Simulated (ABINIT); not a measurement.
## Density-of-states run of SrO (part 2 of 2)

The same run, continued: SrO (Fm-3m, 2 atoms in the cell); Kohn-Sham DFT of a periodic cell, SOGGA, JTH PAW PBE v2.0, no spin polarisation (ABINIT 10.8.3); cutoff 625.86 eV, 9×9×9 k-mesh, fermi-dirac of 0.01 eV. The structure derives from an entry of the Crystallography Open Database. The geometry was changed: volume scaled by 1.25.

The program's output, continued:
```
 cartesian forces (hartree/bohr) at end:
    1     -0.00000000000000    -0.00000000000000    -0.00000000000000
    2     -0.00000000000000    -0.00000000000000    -0.00000000000000
 frms,max,avg= 0.0000000E+00 0.0000000E+00   0.000E+00  0.000E+00  0.000E+00 h/b

 cartesian forces (eV/Angstrom) at end:
    1     -0.00000000000000    -0.00000000000000    -0.00000000000000
    2     -0.00000000000000    -0.00000000000000    -0.00000000000000
 frms,max,avg= 0.0000000E+00 0.0000000E+00   0.000E+00  0.000E+00  0.000E+00 e/A
 length scales=  7.387961554469  7.387961554469  7.387961554469 bohr
              =  3.909540887000  3.909540887000  3.909540887000 angstroms
 Fermi (or HOMO) energy (eV) =   4.63873   Average Vxc (eV)=  -9.34660
 Eigenvalues (   eV  ) for nkpt=  35  k points:
 kpt#   1, nband= 12, wtk=  0.00137, kpt=  0.0000  0.0000  0.0000 (reduced coord)
 -29.94370  -11.76036  -11.76036  -11.76036  -11.69805    3.04880    3.04880    3.04880
   5.48951    8.73125    8.73125    8.73125
 prteigrs : prtvol=0 or 1, do not print more k-points.

--- !EnergyTerms
iteration_state     : {dtset: 1, }
comment             : Components of total free energy in Hartree
kinetic             :  1.67556996533557E+01
hartree             :  9.73566461731659E+00
xc                  : -9.62716519384519E+00
Ewald energy        : -3.60977204732498E+01
psp_core            :  1.56618035945052E+00
local_psp           : -3.44136194280310E+01
PAW spherical_terms :  4.91853735423073E+00
internal            : -4.71624231107725E+01
'-kT*entropy'       :  2.50654162397075E-16
total_energy        : -4.71624231107725E+01
total_energy_eV     : -1.28335491156361E+03
...

--- !EnergyTermsDC
iteration_state     : {dtset: 1, }
comment             : '"Double-counting" decomposition of free energy'
band_energy         : -5.16861582406325E+00
Ewald energy        : -3.60977204732498E+01
psp_core            :  1.56618035945052E+00
xc_dc               : -8.82682580509360E+00
PAW spherical_terms :  1.36455883188679E+00
internal            : -4.71624229110693E+01
'-kT*entropy'       :  2.50654162397075E-16
total_energy_dc     : -4.71624229110693E+01
total_energy_dc_eV  : -1.28335490612941E+03
...

--- !EnergyTermsWithPAWCore
iteration_state     : {dtset: 1, }
comment             : 'Components of total free energy, including PAW core contributions'
Total energy        : -3.25244125654421E+03
Total energy DC     : -3.25244125634451E+03
Total energy (eV)   : -8.85034352741884E+04
Total energy DC (eV): -8.85034352687542E+04
...

 Cartesian components of stress tensor (hartree/bohr^3)
  sigma(1 1)=  4.45269586E-04  sigma(3 2)=  0.00000000E+00
  sigma(2 2)=  4.45269586E-04  sigma(3 1)=  0.00000000E+00
  sigma(3 3)=  4.45269586E-04  sigma(2 1)=  0.00000000E+00

-Cartesian components of stress tensor (GPa)         [Pressure= -1.3100E+01 GPa]
- sigma(1 1)=  1.31002835E+01  sigma(3 2)=  0.00000000E+00
- sigma(2 2)=  1.31002835E+01  sigma(3 1)=  0.00000000E+00
- sigma(3 3)=  1.31002835E+01  sigma(2 1)=  0.00000000E+00

================================================================================
== DATASET  2 ==================================================================

--- !DatasetInfo
iteration_state: {dtset: 2, }
dimensions: {natom: 2, nkpt: 84, mband: 16, nsppol: 1, nspinor: 1, nspden: 1, mpw: 1522, }
cutoff_energies: {ecut:  23.0, pawecutdg:  45.0, }
electrons: {nelect:   1.60000000E+01, charge:   0.00000000E+00, occopt:   3.00000000E+00, tsmear:   3.67493222E-04, }
meta: {optdriver: 0, ionmov: 0, optcell: 0, iscf: -3, paral_kgb: 0, }
...

 mkfilename : getden/=0, take file _DEN from output of DATASET   1.

 Real(R)+Recip(G) space primitive vectors, cartesian coordinates (Bohr,Bohr^-1):
 R(1)=  0.0000000  5.2240777  5.2240777  G(1)= -0.0957107  0.0957107  0.0957107
 R(2)=  5.2240777  0.0000000  5.2240777  G(2)=  0.0957107 -0.0957107  0.0957107
 R(3)=  5.2240777  5.2240777  0.0000000  G(3)=  0.0957107  0.0957107 -0.0957107
 Unit cell volume ucvol=  2.8514048E+02 bohr^3
 Angles (23,13,12)=  6.00000000E+01  6.00000000E+01  6.00000000E+01 degrees

 Coarse grid specifications (used for wave-functions):

 getcut: wavevector=  0.0000  0.0000  0.0000  ngfft=  32  32  32
         ecut(hartree)=     23.000   => boxcut(ratio)=   2.00630

 Fine grid specifications (used for densities):

 getcut: wavevector=  0.0000  0.0000  0.0000  ngfft=  48  48  48
         ecut(hartree)=     45.000   => boxcut(ratio)=   2.15152
--------------------------------------------------------------------------------

================================================================================

--- !BeginCycle
iteration_state: {dtset: 2, }
solver: {iscf: -3, nstep: 100, nline: 4, wfoptalg: 10, }
tolerances: {tolwfr: 1.00E-10, }
...

     iter   Etot(hartree)      deltaE(h)  residm     vres2
 Non-SCF case, kpt    1 (  0.00000  0.00000  0.00000), residuals and eigenvalues=
  3.37E-11  2.73E-11  5.74E-11  1.98E-11  8.55E-11  1.02E-11  2.75E-11  5.33E-11
  3.01E-11  7.74E-11  7.32E-12  4.66E-11  5.46E-11  4.09E-11  3.33E-11  3.23E-05
 -1.1004E+00 -4.3219E-01 -4.3219E-01 -4.3219E-01 -4.2989E-01  1.1204E-01
  1.1204E-01  1.1204E-01  2.0174E-01  3.2087E-01  3.2087E-01  3.2087E-01
  3.8528E-01  3.8528E-01  5.2049E-01  8.5158E-01
 prteigrs : prtvol=0 or 1, do not print more k-points.

--- !ResultsGS
iteration_state: {dtset: 2, }
comment   : Summary of ground state results
lattice_vectors:
- [  0.0000000,   5.2240777,   5.2240777, ]
- [  5.2240777,   0.0000000,   5.2240777, ]
- [  5.2240777,   5.2240777,   0.0000000, ]
lattice_lengths: [   7.38796,    7.38796,    7.38796, ]
lattice_angles: [ 60.000,  60.000,  60.000, ] # degrees, (23, 13, 12)
lattice_volume:   2.8514048E+02
convergence: {deltae:  0.000E+00, res2:  0.000E+00, residm:  9.993E-11, diffor:  0.000E+00, }
etotal    :  -4.71624229E+01
entropy   :   0.00000000E+00
fermie    :   1.22337289E-01
cartesian_stress_tensor: null
pressure_GPa: null
xred      :
- [  5.0000E-01,   5.0000E-01,   5.0000E-01, Sr]
- [  0.0000E+00,   0.0000E+00,   0.0000E+00,  O]
cartesian_forces: null
force_length_stats: {min: null, max: null, mean: null, }
...

 Integrated electronic density in atomic spheres:
 ------------------------------------------------
 Atom  Sphere_radius  Integrated_density
    1        2.20670          7.27733678
    2        1.41465          4.41342601

================================================================================

 ----iterations are completed or convergence reached----

 Mean square residual over all n,k,spin=   44.384E-12; max=  99.928E-12
 reduced coordinates (array xred) for    2 atoms
       0.500000000000      0.500000000000      0.500000000000
       0.000000000000      0.000000000000      0.000000000000

 cartesian coordinates (angstrom) at end:
    1      2.76446287257636     2.76446287257636     2.76446287257636
    2      0.00000000000000     0.00000000000000     0.00000000000000
 length scales=  7.387961554469  7.387961554469  7.387961554469 bohr
              =  3.909540887000  3.909540887000  3.909540887000 angstroms
 Eigenvalues (   eV  ) for nkpt=  84  k points:
 kpt#   1, nband= 16, wtk=  0.00046, kpt=  0.0000  0.0000  0.0000 (reduced coord)
 -29.94370  -11.76037  -11.76037  -11.76037  -11.69804    3.04881    3.04881    3.04881
   5.48951    8.73125    8.73125    8.73125   10.48409   10.48409   14.16338   23.17257
 prteigrs : prtvol=0 or 1, do not print more k-points.

--- !EnergyTerms
iteration_state     : {dtset: 2, }
comment             : Components of total free energy in Hartree
kinetic             :  1.67556896321805E+01
hartree             :  9.73566616954296E+00
xc                  : -9.62716535236238E+00
Ewald energy        : -3.60977204732498E+01
psp_core            :  1.56618035945052E+00
local_psp           : -3.44136210933409E+01
PAW spherical_terms :  4.91853782553759E+00
internal            : -4.71624329322414E+01
'-kT*entropy'       :  2.33744243600766E-16
total_energy        : -4.71624329322414E+01
total_energy_eV     : -1.28335517881940E+03
...

--- !EnergyTermsDC
iteration_state     : {dtset: 2, }
comment             : '"Double-counting" decomposition of free energy'
band_energy         : -5.16861471785591E+00
Ewald energy        : -3.60977204732498E+01
psp_core            :  1.56618035945052E+00
xc_dc               : -8.82682729544551E+00
PAW spherical_terms :  1.36455888126564E+00
internal            : -4.71624232458350E+01
'-kT*entropy'       :  2.33744243600766E-16
total_energy_dc     : -4.71624232458350E+01
total_energy_dc_eV  : -1.28335491523885E+03
...

--- !EnergyTermsWithPAWCore
iteration_state     : {dtset: 2, }
comment             : 'Components of total free energy, including PAW core contributions'
Total energy        : -3.25244126636568E+03
Total energy DC     : -3.25244125667928E+03
Total energy (eV)   : -8.85034355414442E+04
Total energy DC (eV): -8.85034352778636E+04
...

== END DATASET(S) ==============================================================
================================================================================

 -outvars: echo values of variables after computation  --------
            acell      7.3879615545E+00  7.3879615545E+00  7.3879615545E+00 Bohr
           etotal1    -4.7162422911E+01
           etotal2    -4.7162422911E+01
            fcart1    -0.0000000000E+00 -0.0000000000E+00 -0.0000000000E+00
                      -0.0000000000E+00 -0.0000000000E+00 -0.0000000000E+00
            rprim      0.0000000000E+00  7.0710678120E-01  7.0710678120E-01
                       7.0710678120E-01  0.0000000000E+00  7.0710678120E-01
                       7.0710678120E-01  7.0710678120E-01  0.0000000000E+00
           strten1     4.4526958557E-04  4.4526958557E-04  4.4526958557E-04
                       0.0000000000E+00  0.0000000000E+00  0.0000000000E+00
           xangst      2.7644628726E+00  2.7644628726E+00  2.7644628726E+00
                       0.0000000000E+00  0.0000000000E+00  0.0000000000E+00
             xred      5.0000000000E-01  5.0000000000E-01  5.0000000000E-01
                       0.0000000000E+00  0.0000000000E+00  0.0000000000E+00
 Calculation completed.
```

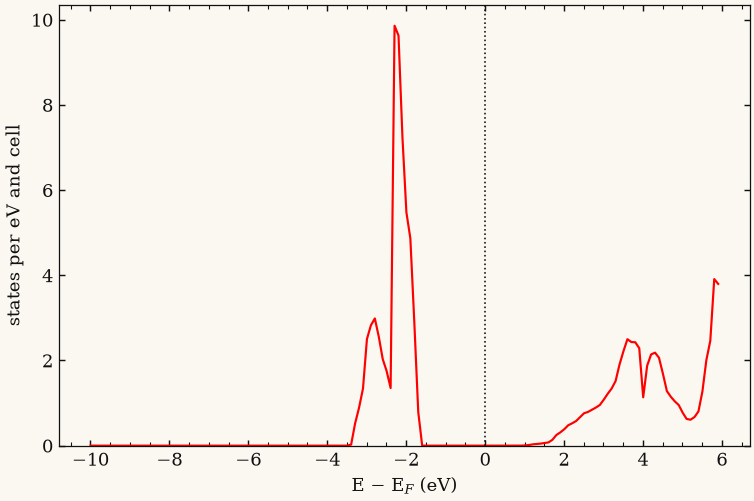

Figure 1. Density of states from the levels on the mesh of the run, whose fine structure reflects that mesh, with energies from the Fermi level of the run. At the top of the window the curve may fall because the computed bands end.

This output came from the following input.

Input file:
```
ndtset 2

pp_dirpath "./"
pseudos "Sr.GGA_PBE-JTH.xml, O.GGA_PBE-JTH.xml"

acell 3.909540887 3.909540887 3.909540887 Angstrom
rprim
     0.0000000000     0.7071067812     0.7071067812
     0.7071067812     0.0000000000     0.7071067812
     0.7071067812     0.7071067812     0.0000000000
ntypat 2
znucl 38 8
natom 2
typat 1 2
xred
     0.5000000000     0.5000000000     0.5000000000
     0.0000000000     0.0000000000     0.0000000000
chkprim 0
chksymtnons 0
tolsym 1.0e-6

ecut 23.0
pawecutdg 45.0

ixc -150130

occopt 3
tsmear 0.01 eV

nstep 100

iomode 3
prtwf 0
prteig 0
prtebands 0
enunit 1
prtden1 1

kptopt1 1
ngkpt1 9 9 9
nshiftk1 1
shiftk1 0.0 0.0 0.0
nband1 12
tolvrs1 1.0e-9

iscf2 -3
getden2 1
nband2 16
nbdbuf2 4
tolwfr2 1.0e-10
kptopt2 1
ngkpt2 13 13 13
nshiftk2 1
shiftk2 0.0 0.0 0.0
prtdos2 2
dosdeltae2 0.02 eV
```

Run as:
```bash
abinit run.abi > log 2>&1
```

Key numbers:

```json
{"quantity": "outcome", "value": "converged"}
{"quantity": "space group (tolerance 0.01 Å)", "value": "Fm-3m (225)"}
{"quantity": "electrons treated", "value": "16"}
{"quantity": "free energy", "value": "−1283.3549 eV"}
{"quantity": "Fermi energy", "value": "4.639 eV"}
{"quantity": "gap on the k-point mesh", "value": "2.44 eV"}
{"quantity": "pressure", "value": "−13.10 GPa"}
{"quantity": "largest force (length of the vector)", "value": "under 0.001 eV/Å"}
{"quantity": "hardware", "value": "1 thread of Arm Neoverse N1, 98 GiB of memory available, shared host"}
```

The cell is under a tension of 13.1 GPa at this level, so it is not at its volume of zero pressure.
